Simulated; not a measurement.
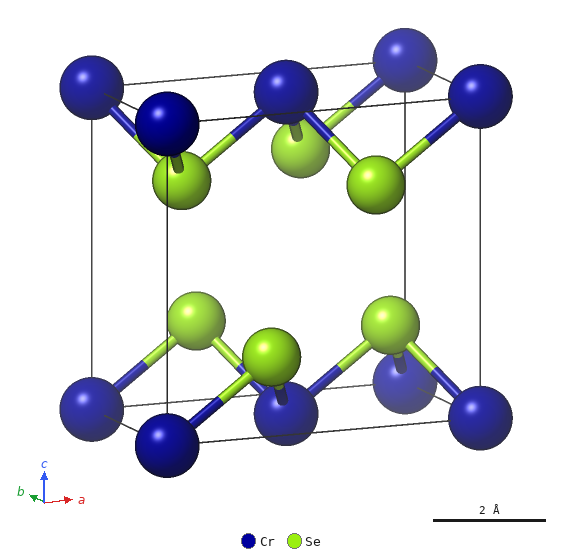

A ball-and-stick rendering, viewed slightly off an axis. Atoms at the boundary of the conventional unit cell (the box) are drawn once for each face, edge or corner they touch.

Cell parameters: a = 6.11 Å, b = 3.44 Å, c = 5.90 Å, α = 90.00°, β = 90.00°, γ = 90.00°.

A stick is drawn for Cr–Se up to 3.12 Å (cut-off distances).

Q: Determine the stoichiometry.

A: CrSe2. The cell holds 2 Cr, 4 Se, counting shared atoms by their share.

Q: What space-group symmetry does the structure have?

A: C2/m (No. 12), with Cr on 2a and Se on 4i.

Q: What extended units do the bonds make?

A: The contacts within bonding distance build CrSe2 layers parallel to (001).

The initial geometry was a structure listed in the Materials Project. Later steps of the study changed the cell or its atoms. It was set up as input for a calculation with the program.

Timing: the PBE cell relaxation behind this (3 atoms in its input) lasted 7.8 s of wall time on one thread (processor not recorded). The program was a development build.
